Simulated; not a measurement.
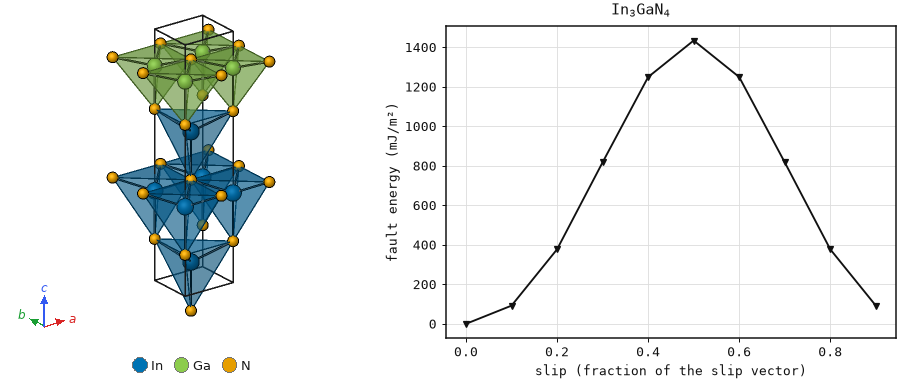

The plot gives the computed fault energy against slip for In₃GaN₄, space group P3m1 (No. 156). The cell is drawn beside the plot.

Structure:
```xyz
8
Lattice="-3.4467 0.0000 0.0000 -1.7234 -2.9850 0.0000 0.0000 0.0000 11.2348" Properties=species:S:1:pos:R:3 pbc="T T T"
In    0.0000    0.0000    4.0040
In   -1.7234   -0.9950    6.9173
In   -1.7234   -0.9950    1.0884
Ga    0.0000    0.0000    9.5937
N     0.0000    0.0000    7.6638
N     0.0000    0.0000    1.8522
N    -1.7234   -0.9950   10.1467
N    -1.7234   -0.9950    4.7652
```

Method: rigid slide of a crystal across a plane by tilting cell vector c, one fault a cell, unrelaxed, by plane-wave density functional theory with PAW datasets, free energies less that of the undisturbed cell; scalar-relativistic. Level: PBEsol, no spin polarisation.

- wave cutoff: 420 eV
- k mesh: 13×13×4
- occupations: Gaussian
- smearing width: 0.15 eV
- k shift: (0, 0, 0) (mesh steps)
- start: relaxed
- height of the cut: 0 (fraction of cell vector c)
- slip vector: (1, 0) (multiples of cell vectors a and b)

The points at slip 0.6, 0.7, 0.8 and 0.9 follow from computed ones by symmetry.

From this curve and the settings, what does the calculation give for the shear traction at the same points?

The shear traction goes from 0.00 GPa at slip 0.0 to −5.43 GPa at 0.9, not monotonically, with a high of 13.75 GPa at 0.3 and a low of −13.75 GPa at 0.7.

```
slip (fraction of the slip vector)  shear traction (GPa)
                               0.0                  0.00
                               0.1                  5.43
                               0.2                 10.98
                               0.3                 13.75
                               0.4                 10.04
                               0.5                  0.00
                               0.6                -10.04
                               0.7                -13.75
                               0.8                -10.98
                               0.9                 -5.43
```

Timing: 6 of the runs behind this (PBEsol single point; inputs of 8 atoms) took 15 to 90 s of wall time each (median 68 s), on 2 threads of virtual AMD Turin (Zen 5). Launch command: `dft run input.yaml --threads 2 --pin off --max-ram 5120MiB --backend cpu --events-out ev --progress --plain --runs-dir out`. The hosts were shared with other jobs. The program was a development build.
